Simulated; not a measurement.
Given this structure:

```
Sn S
1.0
     3.70606    0.00000    0.00000
    -1.85303    3.20955    0.00000
     0.00000    0.00000    6.92891
Sn S
1 2
Direct
  0.00000 0.00000 0.00000
  0.66667 0.33333 0.21290
  0.33333 0.66667 0.78710
```

**Characterise the structure given above.**

The structure is one of SnS$_{2}$. It takes space group P-3m1 (No. 164) on a primitive hexagonal lattice. In terms of structure types, this is cadmium iodide (CdI₂, 1T) type. Atoms per cell: 3 (1 Sn, 2 S). The polyhedra are SnS6 octahedra; they share edges. Sn bonds to six S in an octahedral arrangement at 2.60 Å. Each S has three Sn in a trigonal pyramidal arrangement at 2.60 Å. The bonds build SnS2 layers parallel to (001).

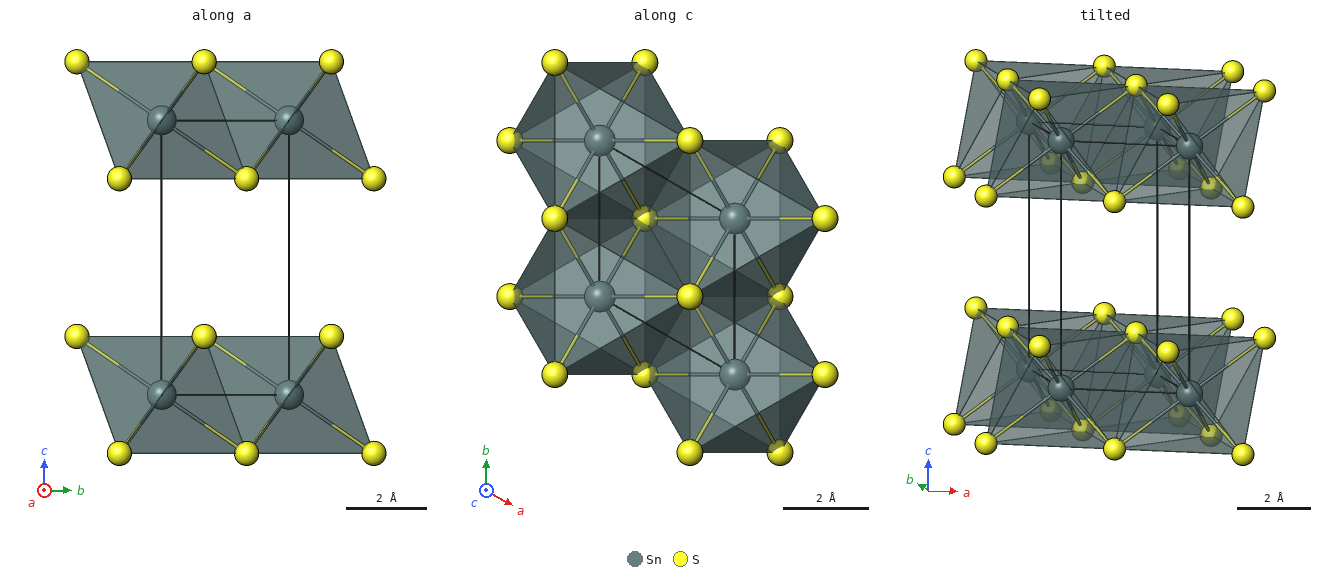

We look at a polyhedral model of the crystal along the a axis, along the c axis and slightly off an axis. Atoms at the boundary of the conventional unit cell (the box) are drawn once for each face, edge or corner they touch. Some atoms of the next cells are drawn as well.

It goes back to a measured structure from the Crystallography Open Database. The geometry comes from a coarse first relaxation with the program, DFT PBE, scalar-relativistic, plane waves, PAW.

Cost: the PBE cell relaxation behind this (3 atoms in its input) took 32 s of wall time on one thread of Intel Xeon at 2.7 GHz, with a peak memory of 0.38 GiB. The command was `dft run input.yaml --threads 1 --pin off --max-ram 2560MiB --backend cpu --events-out ev --progress --plain --runs-dir out`. The host was shared, and the program was a development build.
